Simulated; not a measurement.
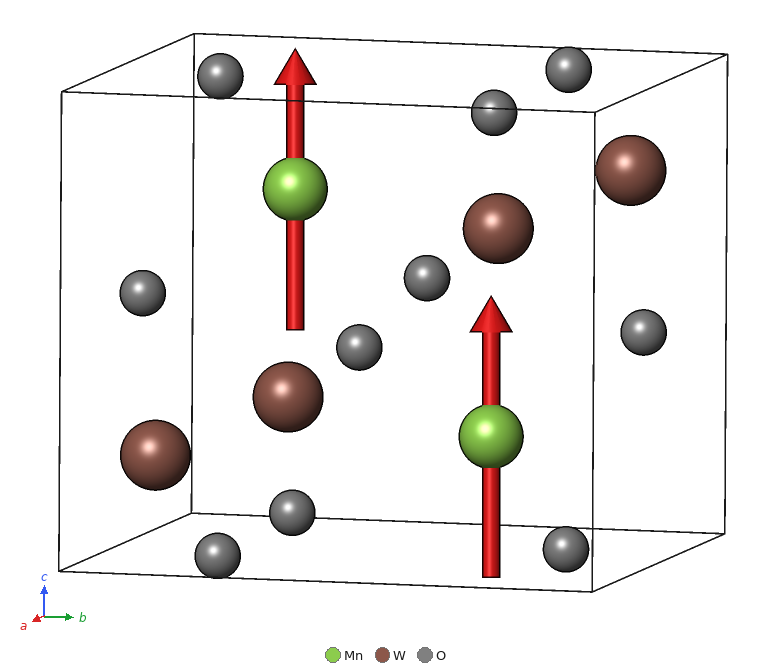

View slightly off an axis, drawn as a spheres-only model. Thin lines show the simulation cell, with boundary atoms drawn in all their periodic places. Arrows are the site magnetic moments above 0.25 μB (those induced on non-metal atoms are left out); longer means larger, and red and blue are up and down (without spin-orbit coupling the axis itself is arbitrary).

This is a metastable state, 1 meV/atom above the lowest found for MnWO₄. Electronic-structure method: DFT, PAW plane waves, PBE+U. Parameters: 420 eV cutoff, a 4×3×4 sampling of the Brillouin zone, Fermi-Dirac smearing of 0.1 eV, U = 7.60 eV and J = 0.46 eV on Mn d, U = 1.79 eV and J = 0.92 eV on W d, collinear spins.

**What order do the moments form, and how large are they?**

Ferromagnetic (within this cell). Site moments: 2 Mn +4.2 μB. The net spin moment of the whole cell is 10.0 μB, including what lies between the atoms and on sites without an arrow.

The structure is a structure as deposited in the Crystallography Open Database, scaled to 99.5 % of the listed volume; no relaxation was done. A calculation with the program used it as input.

At this level of theory the cell isn't at rest (compressed, at 11 GPa), so its distances can differ from those at equilibrium, the more so the softer the solid, and its magnetic state may change on relaxation.

Cost: the run behind this (12 atoms in its input) took 1.9 min (wall time) on 2 threads (processor not recorded). The program was a development build.
